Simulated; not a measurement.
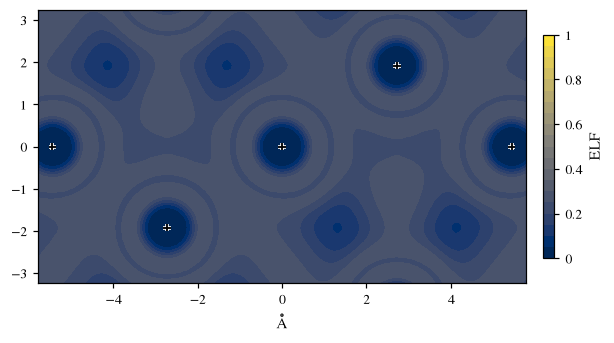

The ELF on a plane through atoms (crosses mark nuclei in the plane).

All numbers below come from DFT PBE+D3(BJ), scalar-relativistic, plane waves, PAW.

Candidates:
A. Te$_{2}$Mo, a = 3.50 Å, b = 3.50 Å, c = 27.41 Å, α = 90.00°, β = 90.00°, γ = 120.00°. Space group P6₃/mmc; a structure from a database of computed crystals, not necessarily the ambient phase; computed without spin polarisation.
B. In, a = 3.33 Å, b = 3.33 Å, c = 10.88 Å, α = 90.00°, β = 90.00°, γ = 120.00°. Space group P6₃/mmc; a structure from a database of computed crystals, not necessarily the ambient phase.

Which candidate gave the map?

Answer. Candidate B: In on the (110) plane of the conventional cell, which holds In. In–In (3.33 Å): the ELF is about 0.25 at the midpoint: no localised pair shows between them.

Cost: of two timed runs behind this (PBE+D3(BJ) cell relaxation), the shorter needed 1.8 min of wall time and the longer 20 min, on 1 to 2 threads of AMD EPYC 7R43 (Zen 3) or Intel Xeon Platinum 8488C (Sapphire Rapids). Shared hosts; development build.
